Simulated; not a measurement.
# CdO2 (P-3m1): a series of runs

Runs on CdO2. Level: PBE. Tasks: single point.

All numbers are computed with an electronic-structure code; they aren't measurements. Logs are shortened: lines on timing, memory, paths and dates and some standing lists are left out, and cuts for length are marked.

### 1 Starting point

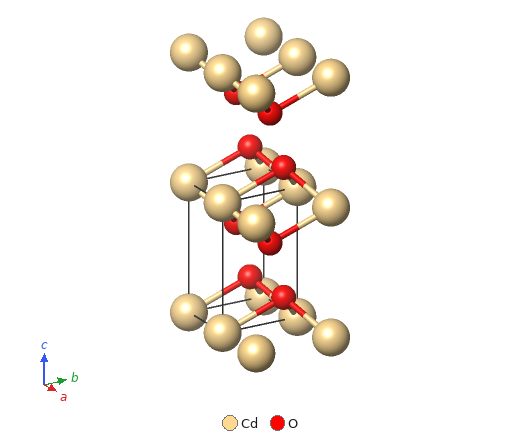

The structure, seen slightly off an axis (cadmium orange, oxygen red).

The cell comes from a database or a generator and needn't be the stable form of this composition.

### 2 Single point, PBE

input.yaml

```yaml
crystal:
  lattice:
    - [3.4762295762, 0.0, 0.0]
    - [-1.7381147881, 3.0105031223, 0.0]
    - [0.0, 0.0, 4.148076]
  atoms:
    - { symbol: Cd, position: [0.0, 0.0, 0.0] }
    - { symbol: O, position: [0.3333333333, 0.6666666667, 0.244219] }
    - { symbol: O, position: [0.6666666667, 0.3333333333, 0.755781] }
hamiltonian:
  xc: pbe
  pseudopotentials: { kind: paw }
kpoints:
  mp_grid: { grid: [9, 9, 7] }
scf:
  occupations: { method: gaussian, width: 0.024 }
output:
  forces: true
  stress: true
  eigenvalues: true
  write_density: true
  write_potential: true
  elf: true
  volumetric_format: npy
```

Potentials or basis: built-in PAW.

Started as:

```sh
$ dft run input.yaml --threads 2 --pin off --max-ram 5632MiB --backend cpu --events-out ev --progress --plain --runs-dir out
```

The log of the run:

```text
Warning: RAYON_NUM_THREADS=2 ignored (pool sized by the plan → 2); use --threads N
Engine: dft, aarch64-unknown-linux-gnu
Pseudopotentials: kind: paw
Pseudopotential: Cd, paw, valence charge 20, recommended cutoff 420 eV (normal), Cd.paw
Pseudopotential: O, paw, valence charge 6, recommended cutoff 420 eV (normal), O.paw
Functional definition: PBE
  parameter kappa = 0.804
  parameter beta = 0.06672455060314922
  exchange = pbe_x(kappa = kappa, mu = beta*pi^2/3)
  correlation = pbe_c(beta = beta)
Crystal: 3 atoms, lattice volume = 43.410 Å³
Basis set: ecut = 420 eV, 823 PW (Γ), exchange–correlation on 48×48×60 points (8 copies of the dense FFT grid, shifted against one another)
Bands: 20, of which v1, the nominal top of the filled ones, is band 16 counted from 1 (15 counted from 0)
Symmetry: 12 space group operations
Space group: P-3m1 (ITA 164), of the structure as read, at distance tolerance 3.5e-5 Å
k-points: 69 of 567
Non-local potential: Cd, projectors of the file, l = 0: 3, l = 1: 2, l = 2: 2, l = 3: 1
Non-local potential: O, projectors of the file, l = 0: 2, l = 1: 2, l = 2: 1
PAW form: soft (Blöchl's): semilocal exchange-correlation on the pseudo side does not see the compensation charge
PAW one-centre angular grid: Cd, 590 points (default); XC on 64 Gauss nodes
PAW one-centre angular grid: O, 110 points (default); XC on 64 Gauss nodes
Initial density: superposition of atomic densities (neutral atoms: chi_scale 0, normalization atom), corrected by the library's trained network
Initial wavefunctions: pseudopotential atomic-orbital guess
Functional: x = pbe(κ = 0.804, μ = 0.2195149727645171), c = pbe(β = 0.06672455060314922)
SCF iter   1: F=—  HF=-9384.068237 eV  |F-HF|=—  |Δ(HF+E_count)|=         —  Δρ=6.74e-3  dr2=8.05e-3  ethr=1.77e-3  ⟨swp⟩=5.5  Hψ=5960  notcnv=0
preconditioner: auto → LDOS  [metal: Δε(μ)=0.006 eV  Ē_g=12.964 eV  σ=0.024 eV  W_gap=0.15  n_scr=20 (ndim 8)  ℏωp=27.6 eV  f_vac=0.105  D(μ)=4.39/eV (n_scr^D=58)  β→1.0]
SCF iter   2: F=—  HF=-9384.068897 eV  |F-HF|=—  |Δ(HF+E_count)|=   6.60e-4  Δρ=5.60e-3  dr2=3.46e-3  ethr=2.51e-5  ⟨swp⟩=2.0  Hψ=3030  notcnv=0  defer=6
SCF iter   3: F=—  HF=-9384.068133 eV  |F-HF|=—  |Δ(HF+E_count)|=   7.64e-4  Δρ=8.82e-4  dr2=4.12e-4  ethr=1.08e-5  ⟨swp⟩=1.0  Hψ=1375  notcnv=0  defer=6
SCF iter   4: F=—  HF=-9384.068082 eV  |F-HF|=—  |Δ(HF+E_count)|=   5.14e-5  Δρ=4.54e-4  dr2=1.08e-4  ethr=1.29e-6  ⟨swp⟩=1.1  Hψ=1378  notcnv=0  defer=6
SCF iter   5: F=—  HF=-9384.068055 eV  |F-HF|=—  |Δ(HF+E_count)|=   2.65e-5  Δρ=1.74e-4  dr2=1.24e-5  ethr=3.38e-7  ⟨swp⟩=2.0  Hψ=1504  notcnv=0  defer=6
SCF iter   6: F=—  HF=-9384.068094 eV  |F-HF|=—  |Δ(HF+E_count)|=   3.89e-5  Δρ=4.20e-5  dr2=3.45e-7  ethr=3.86e-8  ⟨swp⟩=2.6  Hψ=2593  notcnv=0  defer=6
SCF iter   7: F=-9384.068094 eV  HF=-9384.068094 eV  |F-HF|=7.28e-11  |Δ(HF+E_count)|=   1.08e-9  Δρ=7.48e-6  dr2=1.80e-8  ethr=3.13e-10  ⟨swp⟩=8.2  Hψ=8993  notcnv=0
SCF 1 converged in 7 iterations: F = -9384.068094 eV  dr2 = 1.80e-8
SCF converged after 7 iterations
Free energy (F): -9384.068094 eV
Harris-Foulkes:  -9384.068094 eV  (|F-HF|=7.28e-11)
Internal energy: -9384.066795 eV  (E = F + TS)
E sigma→0 (E₀):  -9384.067444 eV
Entropy (-TS):   -0.001299 eV (-0.433 meV/atom)
Fermi energy:    6.351038 eV
--- Per-component energies (eV) ---
  E_band       = -514.215915
  E_kinetic    = 842.738921
  E_local      = -4243.280462  (includes V_loc(G=0)·N_el)
  E_nonlocal   = 131.315109
  E_hartree    = 1883.347759
  E_xc         = -320.208760
  E_vxc        = -404.370748  (∫ρ·V_xc dr)
  E_paw        = -4396.316289  (= ΣΔE_a)
  E_vpaw       = -607.321009  (= ΣTr[D̂ρ^β])
  E_aug_tail   = 0.004603  (compensation charges beyond the density's cutoff)
  E_ewald      = -3281.667676
  E_smearing   = -0.001299  (= −TS)
  E_closure    = 0.000000  (closes the sum)
  Σ components = -9384.068094   (vs F -9384.068094, Δ=0.00e0)
--- Forces (eV/Å), atoms counted from 1 ---
  atom   1  Cd    -0.00000000     0.00000000     0.00000000
  atom   2  O      0.00000000    -0.00000000    -0.06386701
  atom   3  O      0.00000000     0.00000000     0.06386701
  max |Σ_I F_I| component: 9.86e-32 eV/Å
--- Stress (GPa, compression-positive) ---
       -5.530723       0.000000      -0.000000
        0.000000      -5.530723      -0.000000
       -0.000000      -0.000000      -5.548044
  P = ⅓ Tr σ = -5.5365 GPa (-55.365 kbar)
--- Band table (eV; the first three rows and the last of 69) ---
  k-point 0: bands = ["-94.1629", "-55.2276", "-55.2154", "-55.2154", "-10.7986", "-9.4051", "-0.8684", "-0.8684", "-0.5131", "0.0818", "0.0818", "4.1959", "5.4205", "5.4205", "6.2915", "6.2915", "6.3888", "9.7072", "14.9249", "20.0445"]
  k-point 1: bands = ["-94.1629", "-55.2277", "-55.2154", "-55.2154", "-10.7480", "-9.4673", "-0.8654", "-0.8654", "-0.4631", "0.0780", "0.0780", "4.2173", "5.3701", "5.3701", "6.0955", "6.3504", "6.3504", "10.0729", "14.7434", "20.0642"]
  k-point 2: bands = ["-94.1629", "-55.2278", "-55.2154", "-55.2154", "-10.6122", "-9.6290", "-0.8587", "-0.8587", "-0.3463", "0.0697", "0.0697", "4.3030", "5.2738", "5.2738", "5.5021", "6.4666", "6.4666", "10.8863", "14.1895", "20.1229"]
  k-point 68: bands = ["-94.1626", "-55.2270", "-55.2204", "-55.2204", "-9.9445", "-9.9445", "-0.2923", "-0.2923", "0.1398", "0.1449", "0.1449", "3.0060", "3.8598", "3.8598", "4.3489", "6.6632", "6.6632", "14.3818", "15.7742", "17.9889"]
```

Run time: 2.3 s. Hardware: 2 threads of Arm Neoverse V1, shared host; peak memory 0.34 GiB.

Results:

```yaml
Free_energy: -9384.0681 eV
Pressure: -5.5 GPa
Largest_force: 0.064 eV/Å
Band_gap_on_the_k_mesh: none (metal or under the smearing width)
```

Forces on the atoms (eV/Å):
```
Cd   0.000  0.000  0.000
O    0.000  0.000 -0.064
O    0.000  0.000  0.064
```

Levels at points of the mesh, in eV from the Fermi level:
```tsv
k point	band 13	band 14	band 15	band 16	band 17	band 18	band 19	band 20
(0.00, 0.00, 0.00)	-0.93	-0.93	-0.06	-0.06	0.04	3.36	8.57	13.69
```

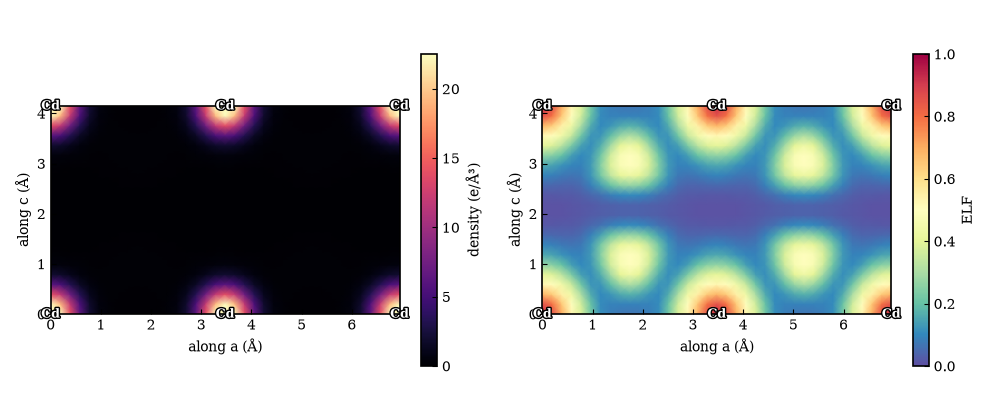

Density (left) and ELF (right) in the ac plane at y = 0.000 (fractional), which holds Cd. Only atoms in the plane are labelled; the density scale stops at 22.52 e/Å³. Both are smooth PAW fields of the valence electrons: close to the nuclei they are not physical.

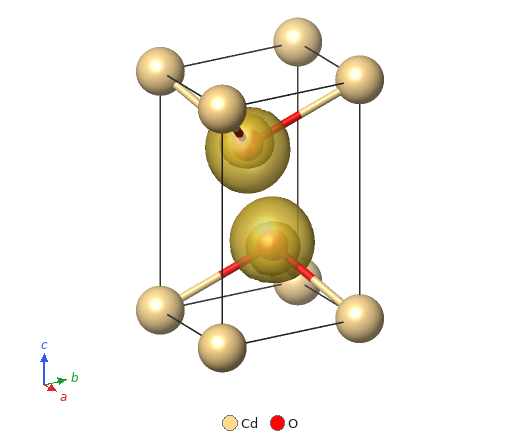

Surface of ELF = 0.79, just under the lower of the main maxima, in one cell; it is cut at the cell's faces.

The highest ELF values outside the cores: 0.85 in the shell around O, 0.6 Å from O.

Caveat: the pressure holds a Pulay correction of +0.6 GPa for the finite cutoff.

### 3 Single point, PBE

input.yaml, as its differences from that of step 2:

```diff
@@ -15,3 +15,3 @@
 scf:
-  occupations: { method: gaussian, width: 0.024 }
+  occupations: { method: gaussian, width: 0.025 }
 output:
@@ -20,5 +20 @@
   eigenvalues: true
-  write_density: true
-  write_potential: true
-  elf: true
-  volumetric_format: npy
```

Potentials or basis: built-in PAW.

Started as:

```sh
$ dft run input.yaml --threads 2 --pin off --max-ram 5632MiB --backend cpu --events-out ev --progress --plain --runs-dir out
```

Run time: 1.5 s. Hardware: 2 threads of Arm Neoverse V1, shared host; peak memory 0.33 GiB.

It converged, with:

- Free energy: -9384.0681 eV
- Pressure: -5.5 GPa
- Largest force: 0.064 eV/Å
- Band gap on the k mesh: none (metal or under the smearing width)

Forces on the atoms (eV/Å):
```
Cd   0.000  0.000  0.000
O    0.000  0.000 -0.064
O    0.000  0.000  0.064
```

Levels at points of the mesh, in eV from the Fermi level:
```
           k point  band 12  band 13  band 14  band 15  band 16  band 17  band 18  band 19  band 20
(0.00, 0.00, 0.00)    -2.16    -0.93    -0.93    -0.06    -0.06     0.04     3.36     8.57    13.69
```

Caveat: the pressure holds a Pulay correction of +0.6 GPa for the finite cutoff.
